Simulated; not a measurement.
## Phonon calculation, with input and output: InRh

InRh (Pm-3m, 2 atoms in the cell), computed with DFT LDA, scalar-relativistic, plane waves, PAW, no spin polarisation.

The structure derives from an entry of the Crystallography Open Database. It belongs to a series of runs on one base structure; here: zone-centre phonons at 10 GPa. Figures and captions count atoms from 1; the log counts them from 0 in places.

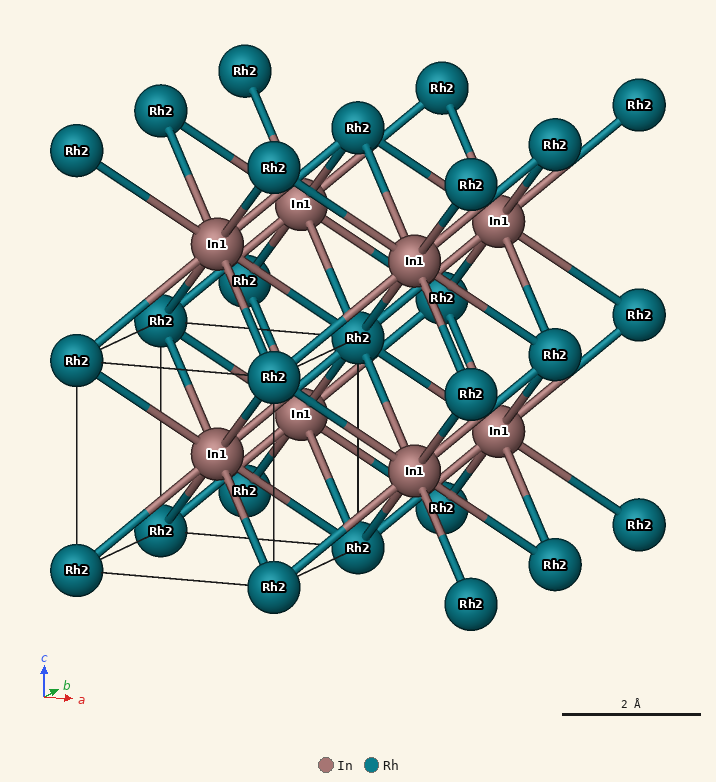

**Figure 1.** The structure (ball-and-stick view of the cell of the calculation, repeated 2 × 2 × 2, seen slightly off an axis; atoms are numbered from 1 in the order of the input). An atom can appear more than once, as a periodic image. Near neighbours in the periodic cell (some may lie outside the picture): In has 8 Rh at 2.70 Å; Rh has 8 In at 2.70 Å.

**Input file**
```yaml
crystal:
  lattice:
    - [3.11241414, 0.0, 0.0]
    - [0.0, 3.11241414, 0.0]
    - [0.0, 0.0, 3.11241414]
  atoms:
    - { symbol: In, position: [0.5, 0.5, 0.5] }
    - { symbol: Rh, position: [0.0, 0.0, 0.0] }
basis:
  ecutwfc: 420
kpoints:
  mp_grid: { grid: [14, 14, 14] }
hamiltonian:
  xc: lda
scf:
  occupations: { method: fermi_dirac, width: 0.15 }
output:
  eigenvalues: true
phonons:
  method: dfpt
  eigenvectors: true
```

Machine: 1 thread of Arm Neoverse V2, 24 GiB of memory available, shared host.

Command:
```bash
dft run input.yaml --threads 1 --pin off --max-ram 3072MiB --backend cpu --events-out ev --progress --plain --runs-dir out
```

**Output**
```
Engine: dft, aarch64-unknown-linux-gnu
Pseudopotentials: kind: paw
Pseudopotential: In, paw, valence charge 13, recommended cutoff 420 eV (normal), In.paw
Pseudopotential: Rh, paw, valence charge 17, recommended cutoff 420 eV (normal), Rh.paw
Functional definition: SPW92
  exchange = slater_x
  correlation = pw_c
Crystal: 2 atoms, lattice volume = 30.150 Å³
Basis set: ecut = 420 eV, 619 PW (Γ), exchange–correlation on 48×48×48 points (8 copies of the dense FFT grid, shifted against one another)
Bands: 19, of which v1, the nominal top of the filled ones, is band 15 counted from 1 (14 counted from 0)
Symmetry: 48 space group operations
k-points: 288 of 2744 (irreducible under 8 space group operations, time reversal used)
Non-local potential: In, projectors of the file, l = 0: 2, l = 1: 2, l = 2: 2, l = 3: 2
Non-local potential: Rh, projectors of the file, l = 0: 3, l = 1: 2, l = 2: 2, l = 3: 1
PAW form: soft (Blöchl's): semilocal exchange-correlation on the pseudo side does not see the compensation charge
PAW frozen core: In, regenerated for the run's functional, and the local potential with it (the file was generated under x = pbe(κ = 0.804, μ = 0.2195149727645171), c = pbe(β = 0.06672455060314922))
PAW frozen core: Rh, regenerated for the run's functional, and the local potential with it (the file was generated under x = pbe(κ = 0.804, μ = 0.2195149727645171), c = pbe(β = 0.06672455060314922))
PAW one-centre angular grid: In, 590 points (default); XC on 64 Gauss nodes
PAW one-centre angular grid: Rh, 590 points (default); XC on 64 Gauss nodes
Initial density: superposition of atomic densities (neutral atoms: chi_scale 0, normalization atom), corrected by the library's trained network
Initial wavefunctions: pseudopotential atomic-orbital guess
Functional: x = slater, c = lda
SCF iter   1: F=—  HF=-11736.706533 eV  |F-HF|=—  |Δ(HF+E_count)|=         —  Δρ=1.40e-2  dr2=5.61e-2  ethr=1.77e-3  ⟨swp⟩=5.1  Hψ=22813  notcnv=0
preconditioner: auto → none  [metal: Δε(μ)=0.014 eV  Ē_g=14.226 eV  σ=0.150 eV  W_gap=0.02  n_scr=6 (ndim 8)  ℏωp=31.7 eV  f_vac=0.000  D(μ)=0.88/eV (n_scr^D=6)  sad-step TF]
SCF iter   2: F=—  HF=-11736.697513 eV  |F-HF|=—  |Δ(HF+E_count)|=   9.02e-3  Δρ=7.73e-3  dr2=2.08e-2  ethr=1.87e-4  ⟨swp⟩=1.0  Hψ=7779  notcnv=0
SCF iter   3: F=—  HF=-11736.692748 eV  |F-HF|=—  |Δ(HF+E_count)|=   4.77e-3  Δρ=1.66e-3  dr2=5.36e-4  ethr=6.95e-5  ⟨swp⟩=2.0  Hψ=6564  notcnv=0
SCF iter   4: F=—  HF=-11736.692529 eV  |F-HF|=—  |Δ(HF+E_count)|=   2.19e-4  Δρ=2.45e-4  dr2=1.90e-5  ethr=1.79e-6  ⟨swp⟩=2.0  Hψ=7621  notcnv=0
SCF iter   5: F=—  HF=-11736.692523 eV  |F-HF|=—  |Δ(HF+E_count)|=   5.63e-6  Δρ=5.93e-5  dr2=4.43e-7  ethr=6.33e-8  ⟨swp⟩=2.1  Hψ=7570  notcnv=0
SCF iter   6: F=—  HF=-11736.692525 eV  |F-HF|=—  |Δ(HF+E_count)|=   1.84e-6  Δρ=7.61e-6  dr2=7.76e-9  ethr=1.48e-9  ⟨swp⟩=2.0  Hψ=8692  notcnv=0
SCF iter   7: F=—  HF=-11736.692525 eV  |F-HF|=—  |Δ(HF+E_count)|=  5.13e-10  Δρ=8.39e-7  dr2=4.64e-11  ethr=2.59e-11  ⟨swp⟩=2.1  Hψ=9081  notcnv=0
SCF iter   8: F=-11736.692525 eV  HF=-11736.692525 eV  |F-HF|=0.00e0  |Δ(HF+E_count)|=  2.55e-11  Δρ=1.54e-7  dr2=1.57e-12  ethr=1.00e-12  ⟨swp⟩=5.2  Hψ=24440  notcnv=0
SCF 1 converged in 8 iterations: F = -11736.692525 eV  dr2 = 1.57e-12
  greatest PAW one-centre occupation: 1.000 electrons in one spin orbital (limit 2), on the Rh atom at site 1 (counted from 0), in its partial waves of l = 0
DFPT response loops at Γ: preconditioner auto → Kerker (q_TF=auto, 2.726 Å⁻¹) (partly filled bands, converged f_vac=0.000); β = 1.00, the filter's whole step (`scf.mixing.beta` (0.50) is not read by the response loops under this deck's `scf.mixing.preconditioner`; to damp them name `kerker` or `kerker_dos`, under which they read `scf.mixing.beta`, and type it under 1.00, their step now; both keys bind the ground state too); Broyden in place of MSR1
SCF converged after 8 iterations
Free energy (F): -11736.692525 eV
Harris-Foulkes:  -11736.692525 eV  (|F-HF|=0.00e0)
Internal energy: -11736.628772 eV  (E = F + TS)
E sigma→0 (E₀):  -11736.660649 eV
Entropy (-TS):   -0.063752 eV (-31.876 meV/atom)
Fermi energy:    19.718002 eV
--- Per-component energies (eV) ---
  E_band       = -32.721353
  E_kinetic    = 828.162583
  E_local      = -2478.998788  (includes V_loc(G=0)·N_el)
  E_nonlocal   = 734.423980
  E_hartree    = 925.201904
  E_xc         = -437.307096
  E_vxc        = -383.466656  (∫ρ·V_xc dr)
  E_paw        = -7483.030869  (= ΣΔE_a)
  E_vpaw       = -583.247021  (= ΣTr[D̂ρ^β])
  E_aug_tail   = 0.000775  (compensation charges beyond the density's cutoff)
  E_ewald      = -3825.988280
  E_core_change = 0.907019  (= ΣΔE_core)
  E_smearing   = -0.063752  (= −TS)
  E_closure    = -0.000000  (closes the sum)
  Σ components = -11736.692525   (vs F -11736.692525, Δ=0.00e0)
--- Band table (eV; the first three rows and the last of 288) ---
  k-point 0: bands = ["-58.4503", "-26.4374", "-26.4374", "-26.4374", "4.5360", "4.5360", "5.1740", "5.1740", "5.1740", "8.5505", "15.9784", "15.9784", "18.4145", "18.4145", "18.4145", "24.4479", "24.4479", "24.4479", "31.7413"]
  k-point 1: bands = ["-58.4500", "-26.4421", "-26.4371", "-26.4371", "4.5416", "4.5629", "5.1668", "5.1668", "5.1770", "8.6446", "15.9740", "15.9945", "18.3007", "18.3007", "18.4062", "23.9244", "24.6769", "24.6769", "31.9130"]
  k-point 2: bands = ["-58.4492", "-26.4554", "-26.4362", "-26.4362", "4.5574", "4.6379", "5.1465", "5.1465", "5.1852", "8.9262", "15.9616", "16.0159", "18.0116", "18.0116", "18.3830", "22.7580", "25.3104", "25.3104", "31.8090"]
  k-point 287: bands = ["-58.4335", "-26.5135", "-26.5135", "-26.5135", "4.7813", "4.7813", "4.7813", "5.5160", "5.5160", "14.4125", "14.4125", "14.4125", "19.2534", "19.2534", "20.1947", "24.2894", "24.2894", "24.2894", "25.8818"]
--- Phonons (Γ-DFPT): 2 representative perturbations + reference, on 288 of 2744 k-points (Σ response iterations 7) ---
  k mesh reduced under 8 symmetry operations, with k and −k counted as one. Each operation leaves every solved perturbation unchanged. A smaller set is not used because it would not reduce the number of displacements times k-points to solve
  ASR residual: 3.551e-4 → 0.000e0 eV/Å²; symmetrization residual: 8.698e-6 eV/Å²
  ASR residual per site (eV/Å²): 9.40e-6 3.55e-4
  Γ frequencies (cm⁻¹): 0.00 0.00 0.00 206.04 206.04 206.04
  non-analytic LO–TO correction: not included (Born effective charges unavailable; polar crystals: no LO–TO splitting at Γ)
```

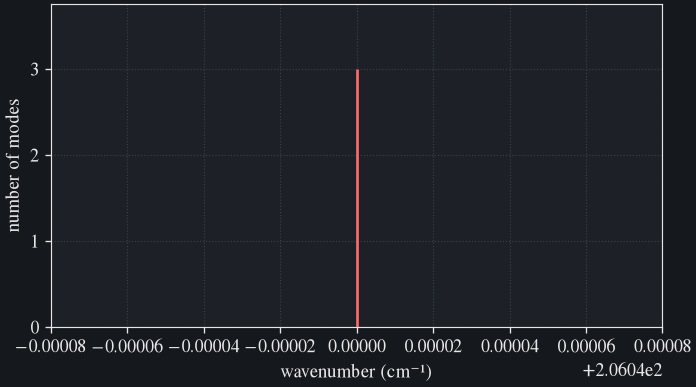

**Figure 2.** Optical phonons at the zone centre (no LO–TO term); neighbouring modes closer than 3 cm⁻¹ are counted in one stick. 3 modes from 206 to 206 cm⁻¹, none imaginary.

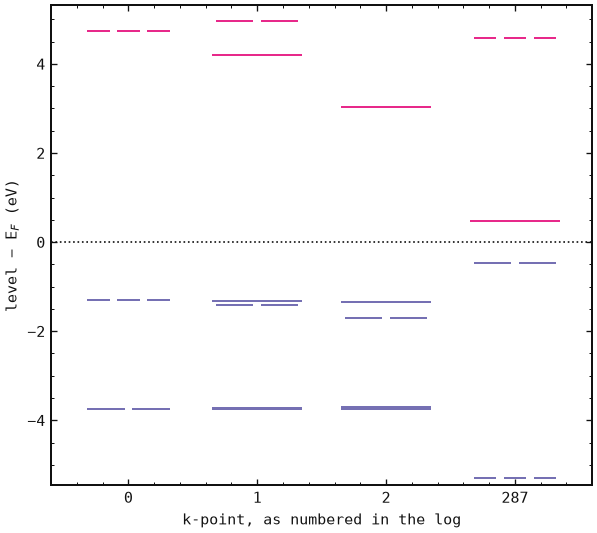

**Figure 3.** Kohn–Sham levels near the Fermi level (dotted) at the few k-points that the log prints; levels within 0.02 eV of each other stand side by side. The system is metallic on the full mesh.

**Results in brief**

- outcome: converged
- space group (tolerance 0.01 Å): Pm-3m (221)
- electrons treated: 30
- free energy: −11736.6925 eV
- Fermi energy: 19.718 eV
- gap on the k-point mesh: none (metallic)
- wall time: 42 s
- peak memory: 0.81 GiB

Results are sensitive to the k-point mesh.
